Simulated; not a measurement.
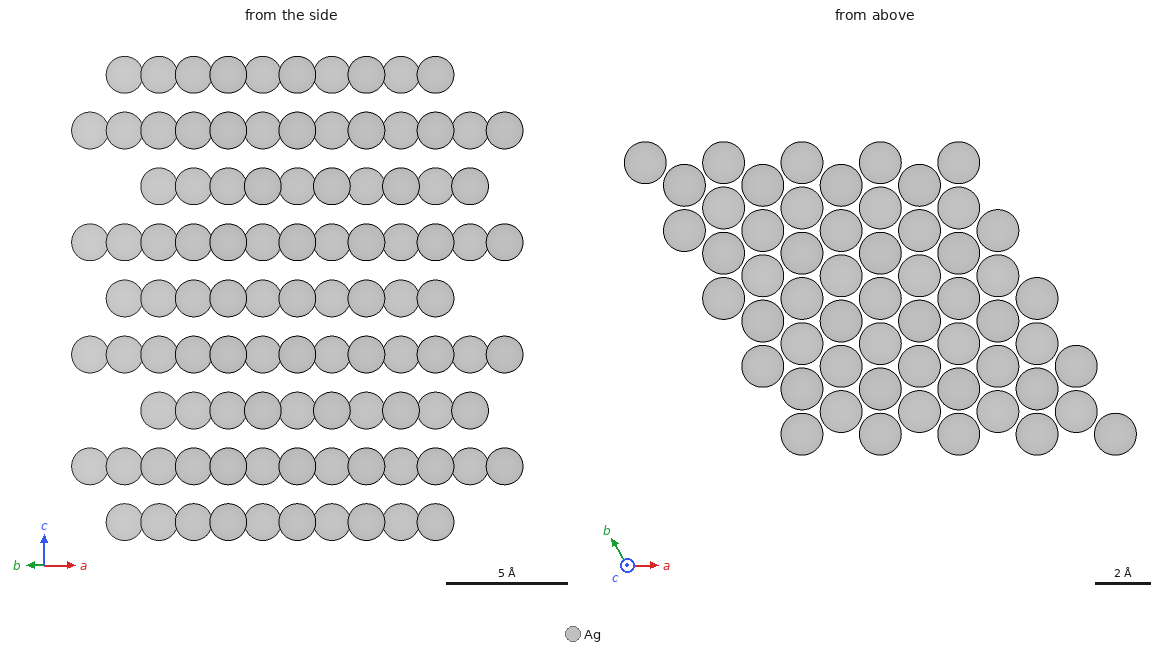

A spheres-only picture of a periodic slab, seen from the side and from above. The surface normal points up in side views; the vacuum is left out. 4×4 cells are drawn in the plane, with atoms at the edges repeated.

The cell holds 9 Ag. The slab was cut from bulk Ag (P6_3/mmc).

How thick is it?

About 19 Å from the lowest to the highest atom.

What layers make up the slab, from top to bottom?

Nine planes: Ag / Ag / Ag / Ag / Ag / Ag / Ag / Ag / Ag.

What facet is shown?

(0 0 1).

Computational set-up: unnamed code, DFT PBEsol, scalar-relativistic, plane waves, PAW, a kinetic-energy cutoff of 420 eV, a 12×12×1 mesh of k-points, Gaussian smearing of 0.1 eV, no spin polarisation.

How much energy takes an electron from the Fermi level to the vacuum on each side?

4.53 eV on both faces.

The starting point was a structure based on an entry of the Crystallography Open Database, from which, or from its relaxed cell, a slab was cut. The atoms were relaxed in a fixed cell with DFT PBEsol, scalar-relativistic, plane waves, PAW.

The PBEsol relaxation behind this (9 atoms in its input) took 88 s (wall time) on 2 threads of Intel Xeon Platinum 8488C (Sapphire Rapids), with a peak memory of 0.84 GiB. Command: `dft run input.yaml --threads 2 --pin off --max-ram 5120MiB --backend cpu --events-out ev --progress --plain --runs-dir out`. The host was shared, and the program was a development build.
